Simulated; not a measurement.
Input of the run:

```
crystal:
  lattice:
    - [6.2565586423, 3.6122258163, 2.3749580762]
    - [-6.2565586423, 3.6122258163, 2.3749580762]
    - [0.0, -7.2244516326, 2.3749580763]
  atoms:
    - { symbol: Si, position: [0.2153793026, 0.7315204936, 0.9458132136] }
    - { symbol: Si, position: [0.7315204936, 0.9458132136, 0.2153793026] }
    - { symbol: Si, position: [0.7846206974, 0.2684795064, 0.0541867864] }
    - { symbol: Si, position: [0.2684795064, 0.0541867864, 0.7846206974] }
    - { symbol: Si, position: [0.9458132136, 0.2153793026, 0.7315204936] }
    - { symbol: Si, position: [0.0541867864, 0.7846206974, 0.2684795064] }
    - { symbol: O, position: [0.5352083394, 0.2178543894, 0.9663790489] }
    - { symbol: O, position: [0.8360973057, 0.1581778999, 0.196061043] }
    - { symbol: O, position: [0.0336209511, 0.4647916606, 0.7821456106] }
    - { symbol: O, position: [0.4647916606, 0.7821456106, 0.0336209511] }
    - { symbol: O, position: [0.803938957, 0.1639026943, 0.8418221001] }
    - { symbol: O, position: [0.8418221001, 0.803938957, 0.1639026943] }
    - { symbol: O, position: [0.1581778999, 0.196061043, 0.8360973057] }
    - { symbol: O, position: [0.1639026943, 0.8418221001, 0.803938957] }
    - { symbol: O, position: [0.196061043, 0.8360973057, 0.1581778999] }
    - { symbol: O, position: [0.7821456106, 0.0336209511, 0.4647916606] }
    - { symbol: O, position: [0.2178543894, 0.9663790489, 0.5352083394] }
    - { symbol: O, position: [0.9663790489, 0.5352083394, 0.2178543894] }
basis:
  ecutwfc: 500
kpoints:
  mp_grid: { grid: [6, 6, 6] }
  band_path:
    path:
      - [[0.0, 0.0, 0.0], [0.5, 0.0, 0.0], [0.5, -0.5, 0.5], [0.23871283, -0.76128717, 0.23871283]]
      - [[0.23871283, 0.23871283, 0.23871283], [0.0, 0.0, 0.0], [0.5, -0.5, 0.0]]
    npoints: 10
hamiltonian:
  xc: r2scan
scf:
  occupations: { method: gaussian, width: 0.02 }
  n_extra_bands: 45
output:
  forces: true
  stress: true
  eigenvalues: true
  populations: true
  dos: { projected: true, de: 0.02, nscf_kmesh: { grid: [9, 9, 9] } }
  bader: false
```

Command:
```bash
dft run input.yaml --threads 4 --pin off --max-ram 10240MiB --backend cpu --events-out ev --progress --plain --runs-dir out
```

What will the band structure look like? The path is Γ–L–T–P0|P2–Γ–F.

An insulator. The gap along this path is 6.44 eV and indirect, from the valence-band top at T to the conduction-band bottom at Γ; the smallest direct gap is 6.57 eV, at Γ. The top valence level at T is a single band, not degenerate (spin aside). The top valence band spans 0.2 eV and the lowest conduction band 2.2 eV; the flat valence band points to heavy, poorly mobile holes. The direct gaps are 7.76 eV at F, 7.99 eV at L and 6.57 eV at Γ.

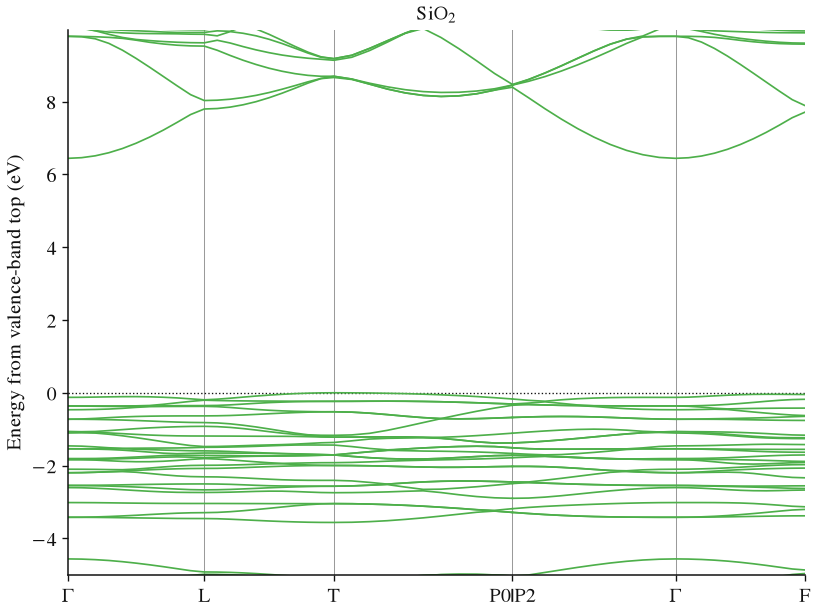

Band structure. Energies are counted from the top of the valence band.

A run of the r2SCAN single point behind this (18 atoms in its input) took 68 s of wall time on 4 threads of Intel Xeon 6975P-C (Granite Rapids), with a peak memory of 3.5 GiB. The host was shared, and the program was a development build.
